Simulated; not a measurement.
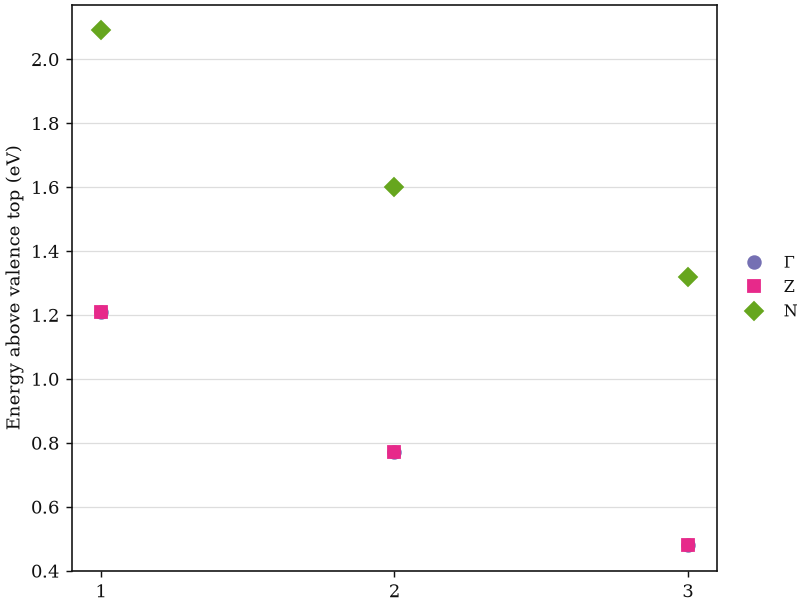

Lowest conduction level at each named k point, counted from the valence-band top at X, by several methods on one cell of Ba4Zr3S10, space group I4/mmm (No. 139), 17 atoms in the primitive cell, relaxed with r2SCAN; a = 5.021 Å, c = 35.761 Å (tetragonal axes). All runs are without spin-orbit coupling and carry no moments. In reduced coordinates of the cell that was run, Z is (0.5, 0.5, −0.5), N is (0, 0.5, 0) and X is (0, 0, 0.5).

> Which column is which method? They are HSE06, PBE and r2SCAN.

1 is HSE06; 2 is r2SCAN; 3 is PBE.

| method | program | Γ (eV) | Z (eV) | N (eV) |
| --- | --- | --- | --- | --- |
| PBE | unnamed code | 0.48 | 0.48 | 1.32 |
| r2SCAN | unnamed code | 0.77 | 0.77 | 1.60 |
| HSE06 | unnamed code | 1.21 | 1.21 | 2.09 |

> Does HSE06 shift these levels rigidly from PBE?

The shifts are +0.73 eV at Γ, +0.73 eV at Z and +0.77 eV at N, and at points that aren't plotted +0.96 eV (X), +0.95 eV (P), +0.76 eV (Σ) and +0.95 eV (Y): over the named points that both runs hold, a spread of 0.23 eV on a mean of 0.84 eV, so one shift describes them only roughly.

Settings. PBE: built-in PAW set, 8×8×8 k mesh, 420 eV cutoff, Fermi-Dirac smearing of 0.02 eV. r2SCAN: built-in PAW set, 8×8×8 k mesh, 500 eV cutoff, fixed occupations. HSE06: built-in PAW set, 4×4×4 k mesh, 420 eV cutoff, fixed occupations.

The cell comes from a database of computed structures, and whether it is the stable form of this composition wasn't checked. LDA, GGA and most meta-GGA functionals understate gaps. r2SCAN and HSE06: the PAW data sets were made with another functional. HSE06: the k mesh is coarse, so the values aren't converged, least of all with exact exchange. In reduced coordinates of the cell that was run, X is (0, 0, 0.5), P is (0.25, 0.25, 0.25), Σ is (−0.255, 0.255, 0.255) and Y is (−0.01, 0.01, 0.5).

Wall-clock times with 17 atoms in the input: PBE band structure, 33 s; r2SCAN single point, 38 s; HSE06 single point, 8.7 min. They ran on one NVIDIA H100 GPU, with 2 threads of AMD EPYC 7R13 (Zen 3). This isn't a like-for-like benchmark. The hosts were shared, so the times are rough. The program was a development build.
